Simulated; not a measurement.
The input:

```
crystal:
  lattice:
    - [0.0, 3.6077, 0.0]
    - [3.6077, 0.0, 0.0]
    - [1.80385, 1.80385, -6.371891]
  atoms:
    - { symbol: Zn, position: [0.0, 0.0, 0.0] }
    - { symbol: Ca, position: [0.336, 0.336, 0.328] }
    - { symbol: Ca, position: [0.664, 0.664, 0.672] }
    - { symbol: "N", position: [0.1455, 0.1455, 0.709] }
    - { symbol: "N", position: [0.8545, 0.8545, 0.291] }
  symmetry: { tolerance: 0.0003 }
kpoints:
  mp_grid: { grid: [7, 7, 7], shift: [0, 0, 0] }
  band_path:
    path:
      - [0.0, 0.0, 0.0]
      - [0.5, 0.5, 0.5]
      - [0.5, 0.5, 0.25]
      - [0.0, 0.5, 0.0]
      - [0.0, 0.0, 0.0]
      - [0.0, 0.0, -0.5]
      - [0.0, 0.45992863, -0.27003568]
      - [0.0, 0.54007137, 0.27003568]
      - [0.0, 0.0, 0.0]
      - [0.5, 0.5, 0.5]
      - [0.45992863, 0.54007137, 0.5]
    npoints: 6
magnetization:
  spin_polarized: false
scf:
  occupations: { method: fermi_dirac }
  lower_state_search: "off"
  max_iter: 200
hamiltonian:
  pseudopotentials: { kind: paw }
  xc: pbe
basis:
  ecutwfc: 420
  fft_grid_basis: typed
output:
  forces: true
  stress: true
  eigenvalues: true
  bader: true
  populations: true
  elf: true
  write_potential: true
  volumetric_format: npy
  dos:
    e_range: [-12, 8]
    de: 0.05
    projected: { site_lists: { Ca: [Ca], "N": ["N"], Zn: [Zn] } }
checkpoint:
  read: saved_state
```

What will the band structure look like? The path is Γ–X–P–N–Γ–M–S–S0–Γ–X–R.

The bands leave a gap. The gap along this path is 0.79 eV and indirect, from the valence-band top at M to the conduction-band bottom at N; the smallest direct gap is 0.94 eV, at Γ. Two bands meet at the valence-band top at M: it is doubly degenerate (spin aside). The top valence band spans 1.1 eV and the lowest conduction band 1.6 eV. The direct gaps are 1.69 eV at S, 1.69 eV at N and 2.29 eV at M.

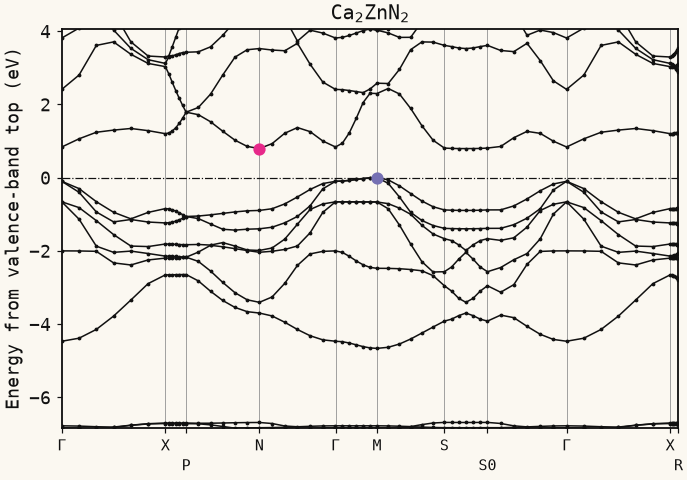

Band structure. Energies are counted from the top of the valence band. The path runs straight from each named point to the next. The path has few k points, so lines between them are rough.

The run behind this (5 atoms in its input) needed 35 s of wall time on one thread (processor not recorded). The program was a development build.
